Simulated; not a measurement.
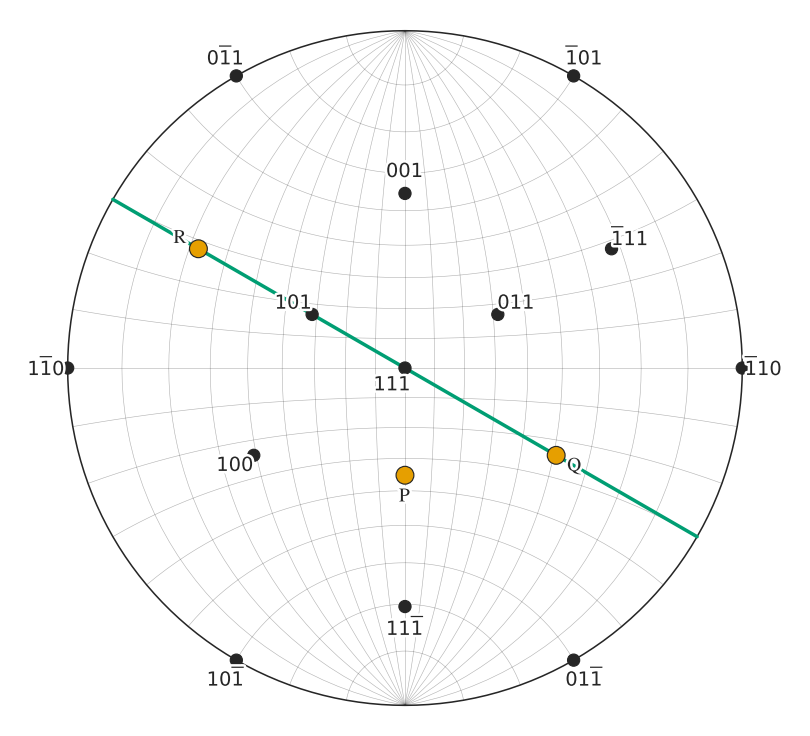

Crystal: K3Sb, coordinates from a relaxation with DFT, r2SCAN, plane waves, PAW. Stereographic projection of plane normals (upper hemisphere) centred on (1 1 1). All values are computed from the atomic coordinates in the standard setting (tolerance 0.002 Å).

a = 8.449 Å, b = 8.449 Å, c = 8.449 Å, α = 90.00°, β = 90.00°, γ = 90.00°.

Index the poles marked P, Q, R.

P is (1 1 0), 35.3° from the centre; Q is (0 1 0), 54.7° from the centre; R is (1 −1 1), 70.5° from the centre.

Which zone does the coloured great circle trace?

The zone [1 0 −1]: its poles satisfy h − l = 0.

What is the angle between the normals of (−1 0 1) and (1 −1 0), and what are their d_hkl = 1/|g|?

120.0°; d = 5.975 Å and 5.975 Å.

Cost: the r2SCAN relaxation behind this (4 atoms in its input) took 23 s of wall time on 2 threads of Intel Xeon Platinum 8375C (Ice Lake). The host was shared with other jobs. The program was a development build.
